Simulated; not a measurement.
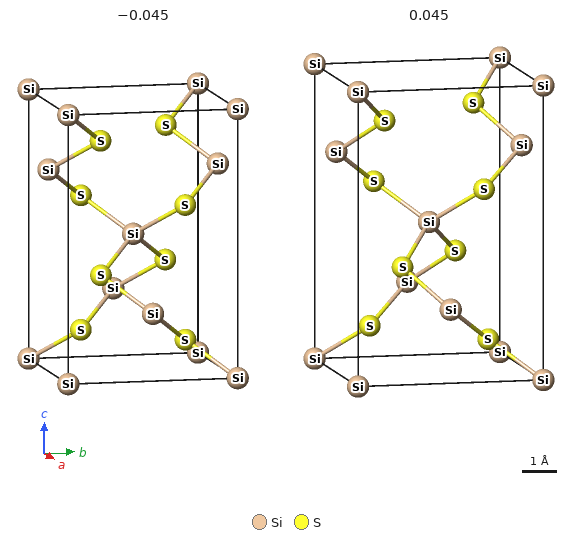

Solid SiS2 (set up in I-42d), under equal strain along all axes (cell held, atoms relaxed), with energies (extrapolated to zero smearing) counted from the relaxed crystal, which is the row at zero. The picture shows the first and the last member. Style: ball-and-stick. Shown: the cell of the calculation, slightly off an axis.

Computed with an electronic-structure code: DFT PBEsol, scalar-relativistic, plane waves, PAW. Set-up: plane-wave cutoff 420 eV; k-point mesh 4 × 4 × 4; occupations gaussian; smearing width 0.02 eV; no spin polarisation; atoms relaxed in a fixed cell; force threshold 0.008 eV/Å.

```
strain  energy (meV/atom)  a (Å)  c (Å)  band gap (eV)
−0.045              41.96  5.253  8.221           2.13
 −0.03              17.54  5.335  8.350           2.44
−0.015               4.14  5.418  8.479           2.68
   0.0               0.00  5.500  8.608           2.90
 0.015               3.65  5.583  8.738           3.09
  0.03                  ?      ?      ?              ?
 0.045              29.83  5.748  8.996           3.16
```

Estimate the missing row from the others, and compare with the calculation.

A parabola through three neighbouring rows (0.0, 0.015, 0.045) gives, with Lagrange weights, (−0.3333)(0.00) + (1.0000)(3.65) + (0.3333)(29.83) = 13.59 meV/atom. The calculation gives 13.91 meV/atom (a = 5.665 Å, c = 8.867 Å). The estimate is 0.32 meV/atom too low. For the gap a parabola through the rows 0.0, 0.015, 0.045 gives 3.18 eV, and the calculation 3.17 eV (semilocal gaps, lower than measured ones as a rule). From the first member to the last: S–Si 2.118 → 2.161 Å.

The whole series:

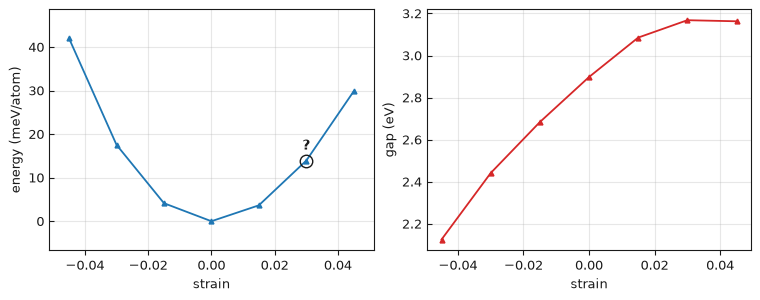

Whether another phase lies lower wasn't checked.

Wall times with 12 atoms in the input, where recorded: PBEsol single point, 9 s; PBEsol relaxation (6 runs), 30 to 43 s each. They ran on one thread of Intel Xeon Platinum 8488C (Sapphire Rapids). Launch command: `dft run input.yaml --threads 1 --pin off --max-ram 2560MiB --backend cpu --events-out ev --progress --plain --runs-dir out`. This isn't a like-for-like benchmark. The hosts were shared with other jobs. The program was a development build.
